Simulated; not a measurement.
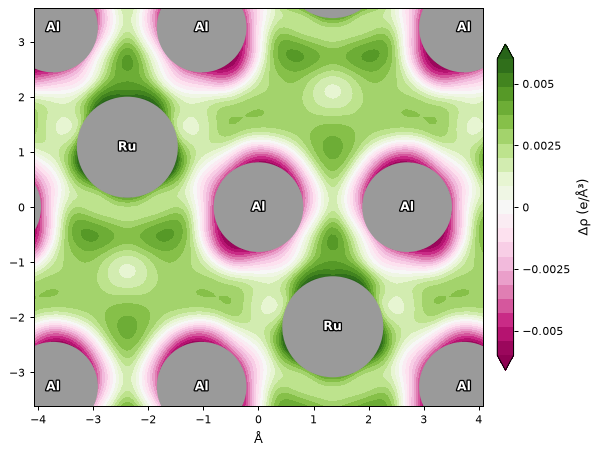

Al$_{6}$Ru: difference of two self-consistent densities at the same geometry, ρ(r2SCAN) − ρ(PBE), on the (001) plane of the conventional cell. Grey discs cover the cores, where the PAW densities can't be compared. Cores are masked to 0.8 Å (Al) and 0.9 Å (Ru).

Space group Cmcm. The cell comes from a database of computed structures, not from a measurement.

Both runs: unnamed code, scalar-relativistic, plane waves and PAW, same cutoff, k-points and PAW files (made with PBE).

> What differs between the two levels of theory?

Against PBE, and outside the masked cores, the largest gain lies at the edge of the masked core of Ru, and the largest loss lies at the edge of the masked core of Al. Bader charges are Al +0.56 to +1.10 and Ru −4.82 e with PBE and Al +0.64 to +1.26 and Ru −5.47 e with r2SCAN. Among metals such charges hang on how the charge between the atoms is shared out. At this volume the pressure is 3 GPa with PBE and 0 GPa with r2SCAN.

Cost: of two timed runs behind this (inputs of 14 atoms), the shorter took 1.9 min of wall time and the longer 2.3 min, on 4 threads of Intel Xeon Platinum 8259CL (Skylake/Cascade Lake). The hosts were shared with other jobs. The program was a development build.
